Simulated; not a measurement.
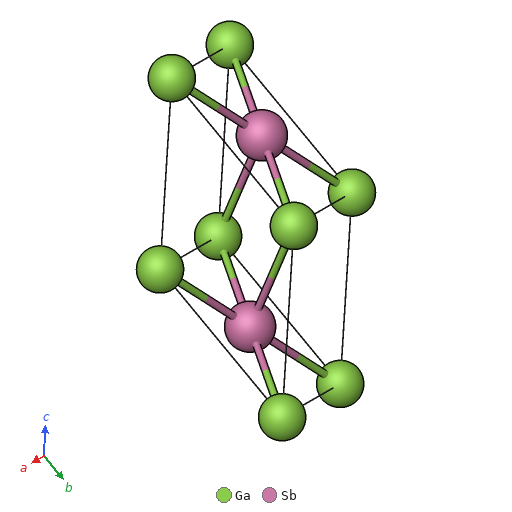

System: GaSb, space group Immm (No. 71). The picture shows the cell.

The given structure:
```yaml
crystal:
  lattice:
    - [-1.55590, 2.67500, 2.89331]
    - [1.55590, -2.67500, 2.89331]
    - [1.55590, 2.67500, -2.89331]
  atoms:
    - { symbol: Ga, position: [0.00000, 0.00000, 0.00000] }
    - { symbol: Sb, position: [0.50000, 0.50000, 0.00000] }
```

Computed with an electronic-structure code: deformation of a crystal at fixed volume, lengths along the axis scaled against those across it, fractional coordinates fixed, by plane-wave density functional theory with PAW datasets, free energies less that of the undisturbed cell, pressure positive in compression; scalar-relativistic. Level: r2SCAN, no spin polarisation.

- wave cutoff: 500 eV
- k mesh: 20×20×20
- occupations: Gaussian
- smearing width: 0.15 eV
- k shift: (0, 0, 0) (mesh steps)
- start: as given
- path: axial
- axis direction: (0, 0, 1) (Cartesian unit vector)

Predict the energy change and pressure against relative axial ratio. The relative axial ratio takes the values 0.85, 0.92, 0.96, 1.00, 1.10, 1.20.

The energy change is 152 meV/atom at relative axial ratio 0.85 and 181 meV/atom at 1.20; the lowest computed point is at relative axial ratio 1.00 (0 meV/atom), and no other minimum shows among the points. The pressure goes from 1.672 GPa at relative axial ratio 0.85 to 2.617 GPa at 1.20, not monotonically, with a low of −1.754 GPa at 1.00, and changes sign near 0.90 and 1.12.

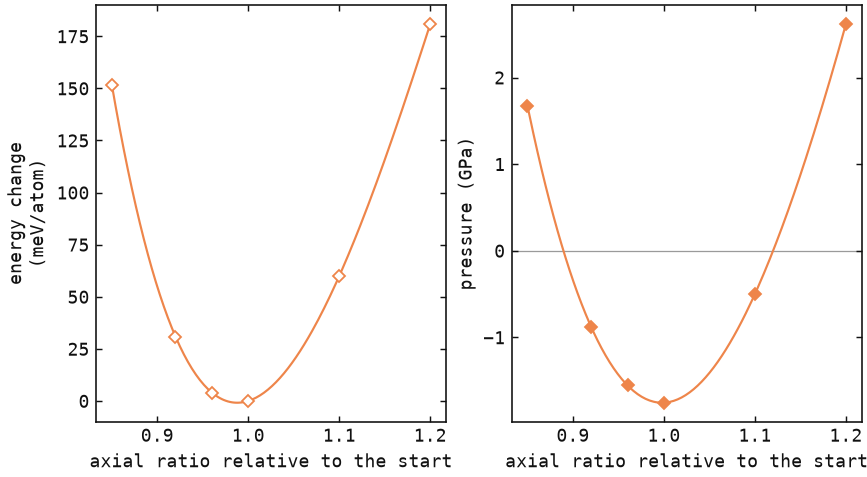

Limits of the calculation: reference crystal is not relaxed; the atomic fractions, and in a volume scan the shape, are frozen while scaling, which makes layered, chain and framework solids too stiff.

Timing: 6 of the runs behind this (r2SCAN single point; inputs of 2 atoms) took 80 s to 1.9 min of wall time each (median 90 s), on one thread of AMD EPYC 7R43 (Zen 3). Launch command: `dft run input.yaml --threads 1 --pin off --max-ram 2560MiB --backend cpu --events-out ev --progress --plain --runs-dir out`. The hosts were shared with other jobs. The program was a development build.
